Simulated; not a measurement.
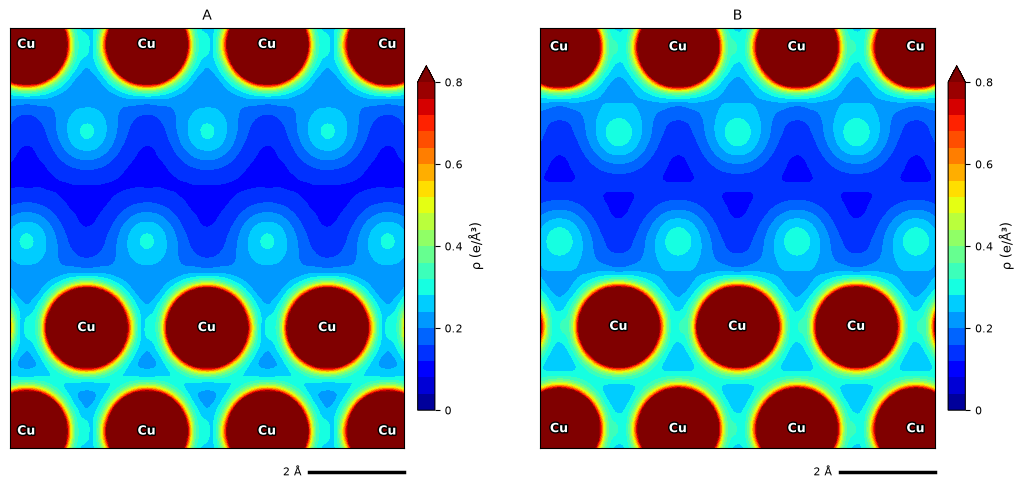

Cu. The valence charge density (pseudo) of two cells that differ in size, on the (110) plane of each (indices in the axes of the calculation cell), at one length scale and on one colour scale: A has 12.7 Å³ an atom and B 12.2.

Level of theory: Kohn-Sham DFT of a periodic cell, PBEsol, built-in PAW.

The density is the valence pseudo-density of a PAW calculation; it isn't the true density close to the nuclei.

The larger cell:

```
Cu
1.0
     1.24236   -4.05437    0.00000
     1.24236    4.05437    0.00000
     0.00000    0.00000    2.52405
Cu
2
Direct
  0.86613 0.13387 0.75000
  0.13387 0.86613 0.25000
```

The smaller cell: a = 4.186 Å, b = 4.186 Å, c = 2.492 Å, α = 90.00°, β = 90.00°, γ = 145.93°.

> What does the compression do to the bonding and the properties?

From the larger cell to the smaller, one Cu–Cu contact goes from 2.51 to 2.48 Å, and the density at its midpoint from 0.28 to 0.3 e/Å³; the pressure goes from −9 to −4.3 GPa.

Of two timed runs behind this (PBEsol single point; inputs of 2 atoms), the shorter took 4.4 s of wall time and the longer 6.1 s, on 2 threads of Intel Xeon at 2.7 GHz. The hosts were shared, so the times are rough. The program was a development build.
